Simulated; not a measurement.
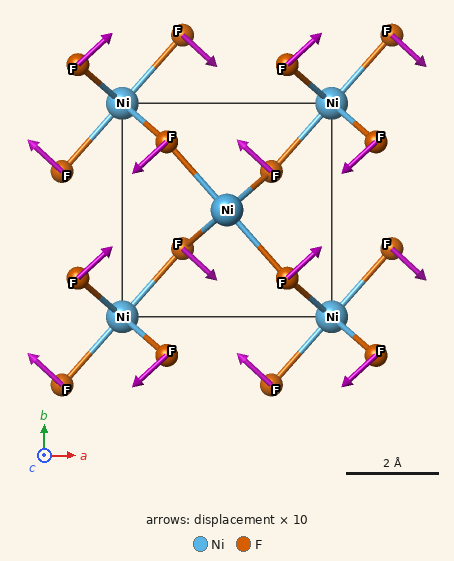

A relaxation of solid NiF2 (set up in Pnnm). The starting structure is drawn; purple arrows show the displacements (the part carried along by the change of the cell is left out), 10 times their true length.

The picture is a ball-and-stick view of the cell of the calculation, seen along the c axis.

Case: ferromagnetic.

These are results of DFT PBE+U, scalar-relativistic, plane waves, PAW, not measurements.

Input file:
```yaml
crystal:
  lattice:
    - [4.58494077, 0.0, 0.0]
    - [0.0, 4.67632614, 0.0]
    - [0.0, 0.0, 3.0795428]
  atoms:
    - { symbol: Ni, position: [0.0, 0.0, 0.0], spin: 2.0 }
    - { symbol: Ni, position: [0.5, 0.5, 0.5], spin: 2.0 }
    - { symbol: F, position: [0.28789257, 0.31916763, 0.0] }
    - { symbol: F, position: [0.21210743, 0.81916763, 0.5] }
    - { symbol: F, position: [0.71210743, 0.68083237, 0.0] }
    - { symbol: F, position: [0.78789257, 0.18083237, 0.5] }
basis:
  ecutwfc: 420
kpoints:
  mp_grid: { grid: [6, 6, 8] }
hamiltonian:
  xc: pbe
  hubbard: { sites: [{ species: Ni, l: d, u_eff: 6.2 }] }
scf:
  occupations: { method: gaussian, width: 0.02 }
output:
  forces: true
  stress: true
  eigenvalues: true
  populations: true
magnetization:
  spin_polarized: true
relax:
  adjacent_minimum: "off"
  f_tol: 0.01
  max_steps: 60
  cell: { stress_tol: 0.05 }
```

Launched with:
```bash
dft run input.yaml --threads 1 --pin off --max-ram 2560MiB --backend cpu --events-out ev --progress --plain --runs-dir out
```

Q: Which element moves most?

A: Fluorine: up to 0.10 Å, against 0.00 Å for nickel.

Q: What did the optimiser do to the structure, and how much energy did it gain?

A: The largest moves relative to the cell, 0.10 Å, are those of F3, F4, F5 and F6. F3 goes along [1 −1 0]. Ni stays in place. The drawn cell changes as follows: a 4.585 → 4.756 Å (+3.7 %), b 4.676 → 4.759 Å (+1.8 %), c 3.080 → 3.137 Å (+1.9 %); the volume changes by +7.6 %. Some distances before and after: Ni1–F3 1.992 → 2.047 Å, Ni1–F4 2.008 → 2.049 Å. The space group (tolerance 0.01 Å) goes from Pnnm (No. 58) to P4_2/mnm (No. 136). The energy falls by 20.7 meV per atom in 8 accepted moves (11 points after the start). The largest force component goes from 0.059 to 0.002 eV/Å. Pressure: 8.57 GPa at the start and 0.01 GPa at the end. The SCF was repeated 3 times at an unchanged geometry on a basis and grid sized afresh for the cell, which shifted the energy by 5.3 meV per atom at most. The run may lie on a higher electronic state than the lowest, so the end point isn't shown to be the ground-state structure.

Time and hardware: the PBE+U cell relaxation behind this (6 atoms in its input) took 4.4 min of wall time on one thread of Intel Xeon 6975P-C (Granite Rapids), with a peak memory of 0.87 GiB. The host was shared, and the program was a development build.
